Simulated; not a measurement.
```
Ca
1.0
     3.98000    0.00000    0.00000
    -1.99000    3.44678    0.00000
     0.00000    0.00000    6.52000
Ca
2
Direct
  0.33333 0.66667 0.25000
  0.66667 0.33333 0.75000
```

Space group P6₃/mmc.

All numbers below come from DFT PBE, scalar-relativistic, plane waves, PAW.

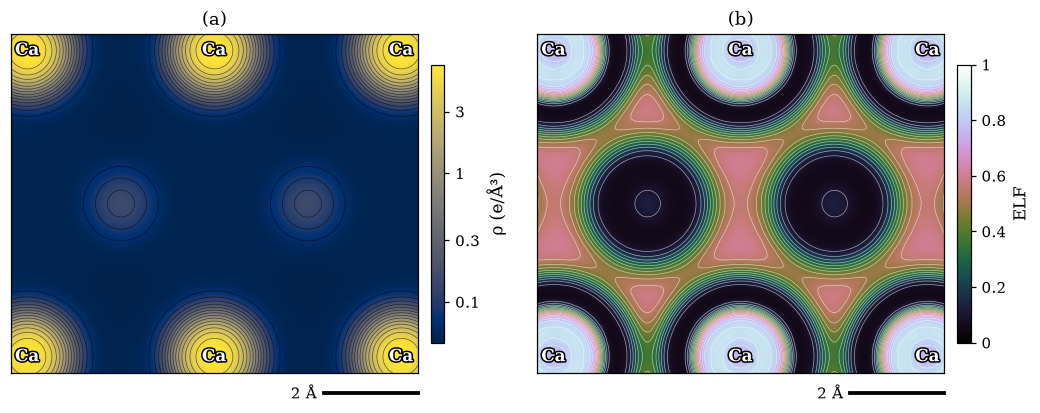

Ca. (a) valence charge density (pseudo); (b) electron localisation function on the (010) plane of the conventional cell.

The density is the valence pseudo-density of a PAW calculation; it isn't the true density close to the nuclei.

### Read the bonding off the picture.

The section cuts through Ca sites. Ca–Ca (3.98 Å): ρ at the midpoint is about 0.05 e/Å³; the ELF is about 0.35 at the midpoint: no shared electron pair shows on this line. Between the atoms the lowest density in this plane is 0.05 e/Å³. The features right at Ca lie inside the PAW spheres, where the map follows smoothed inner orbitals and isn't to be read closely.

### Does the calculation make it a metal, or give it a gap?

It has no gap at the Fermi level at this level of theory.

The PBE single point behind this (2 atoms in its input) took 6.8 s of wall time on one thread (processor not recorded). Command: `dft run input.yaml --threads 1 --pin off --max-ram 2560MiB --backend cpu --events-out ev --progress --plain --runs-dir out`. The program was a development build.
